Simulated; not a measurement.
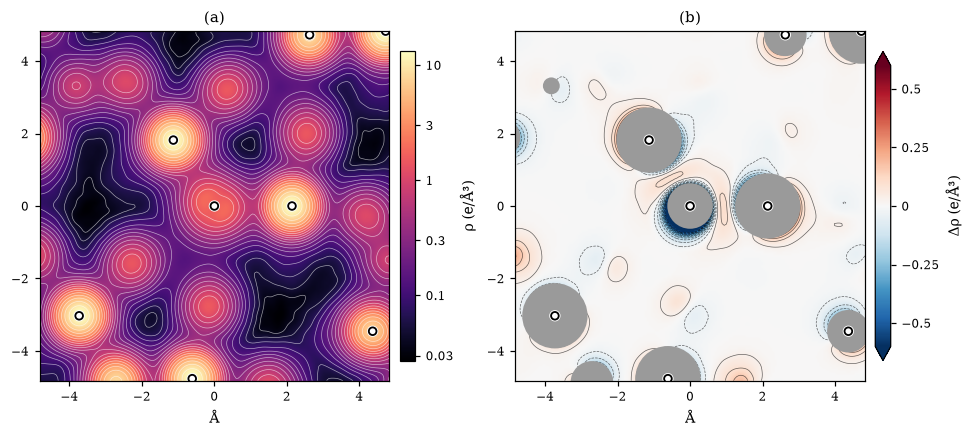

A point defect in In2O3, in a 40-site supercell (relaxed): (a) valence pseudo-density and (b) its difference from the perfect crystal, on a plane through the defect site (centre) and two of its neighbours; periodic copies of the defect may show near the edges. Circles mark nuclei; grey discs cover the cores in (b).

Host space group R-3c; k mesh 3×3×3, Gaussian smearing of 0.05 eV; spin-polarised. Periodic copies of the defect are only 8.0 Å apart, so its states may overlap. The defect started at one place with small seeded moments; other sites and spin states weren't tried.

Method: DFT PBE, scalar-relativistic, plane waves, PAW.

Question: Which defect is it: C on an oxygen site, interstitial H or interstitial Li?

Answer: C on an oxygen site: the site holds an atom whose density differs from that of its host twins. Counted by group (filled d shells left out), the cell holds 2 valence electrons fewer than the perfect one, and a moment of 2.0 μB.

Run times: 11 min (neutral defect) and 19 s (perfect supercell), on 4 threads of Arm Neoverse N1 (shared host).
